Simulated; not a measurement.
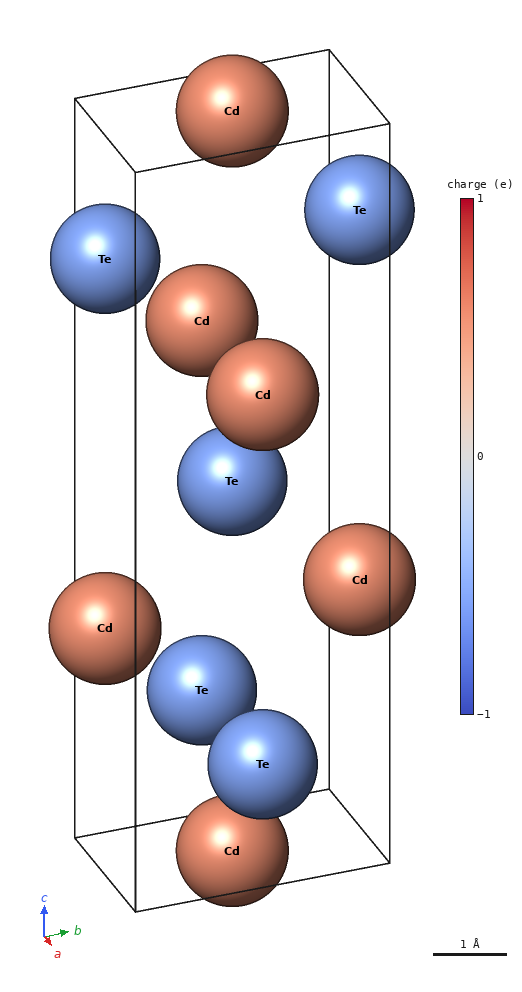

A spheres-only rendering, viewed slightly off an axis. One simulation cell is framed, with atoms on its boundary repeated. The atoms of this CdTe cell are coloured by their Bader charge.

Computed with DFT PBE, scalar-relativistic, plane waves, PAW. Settings: plane waves up to 420 eV, Brillouin-zone sampling on a 12×12×4 mesh, Gaussian smearing of 0.1 eV, no spin polarisation.

Summarise the charge transfer.

Answer. Most positive: Cd; most negative: Te. Charges: about Cd +0.5 e; Te -0.5 e.

The initial geometry was a structure listed in the Materials Project. Earlier steps of the study may have refined or changed the cell and positions. A calculation with the program used it as input.

Run time: a run of the PBE single point behind this (6 atoms in its input) took 2.1 min (wall time) on one thread of AMD EPYC 9R45 (Zen 5), with a peak memory of 1.6 GiB. The host was shared, so the time is rough. The program was a development build.
